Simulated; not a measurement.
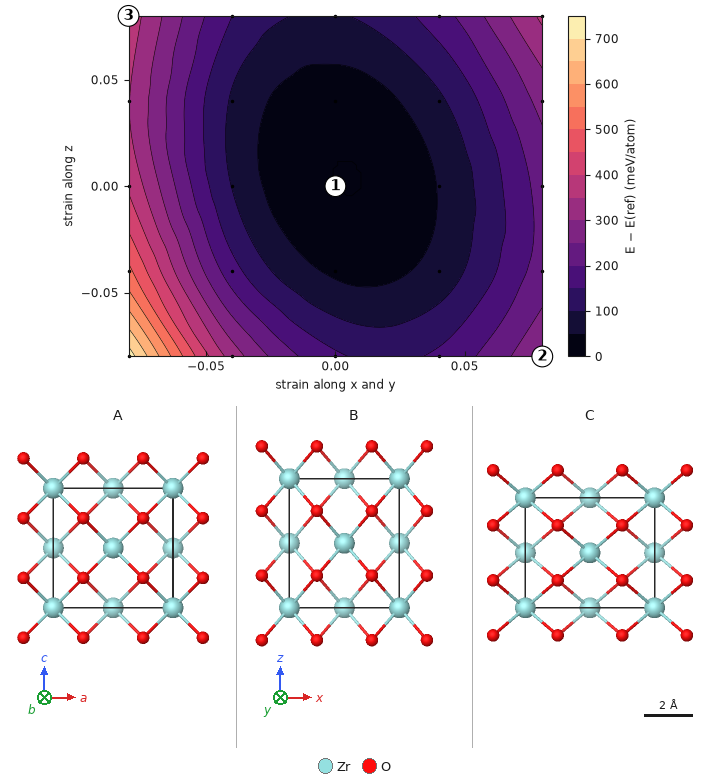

A crystal of ZrO2 (Fm-3m): the cell is strained equally along x and y and separately along z, with the atoms kept at their fractional coordinates. x, y and z are the Cartesian axes of the input. The map is interpolated between the computed points (dots). The frames are shuffled; each belongs to one numbered point. The picture is a ball-and-stick view of the conventional cell (4 times the calculation's cell), seen along the b axis. Lengths and directions refer to the drawn axes.

The calculation used DFT r2SCAN, scalar-relativistic, plane waves, PAW. Set-up: plane-wave cutoff 500 eV; k-point mesh 8 × 8 × 8; occupations gaussian; smearing width 0.05 eV; no spin polarisation. Energies (free energies at the smearing named) are counted from the cell as listed in its source, which wasn't relaxed.

> Which frame belongs to which numbered point?

Point 1 is frame A, at (0.000, 0.000) and 0 meV/atom; 2 is frame C, at (0.080, −0.080) and 294 meV/atom; 3 is frame B, at (−0.080, 0.080) and 380 meV/atom. In pairs of (strain along x and y; strain along z): the lowest computed point lies at (0.000, 0.000) (0 meV/atom), the highest at (−0.080, −0.080) (726 meV/atom). The valley is tilted: raising the in-plane strain is made harder by raising the strain along z. Over the ranges scanned the energy rises more along the first axis, the in-plane strain. The pressure runs from −35.6 GPa at (0.080, 0.080) to 115.1 GPa at (−0.080, −0.080).

Timing: 25 of the runs behind this (r2SCAN single point; inputs of 3 atoms) needed 1.2 to 6.6 s of wall time each (median 2.5 s), on one thread of Intel Xeon 6975P-C (Granite Rapids) or Intel Xeon at 2.5 GHz (Skylake/Cascade Lake). Launch command: `dft run input.yaml --threads 1 --pin off --max-ram 2560MiB --backend cpu --events-out ev --progress --plain --runs-dir out`. The hosts were shared, so the times are rough. The program was a development build.
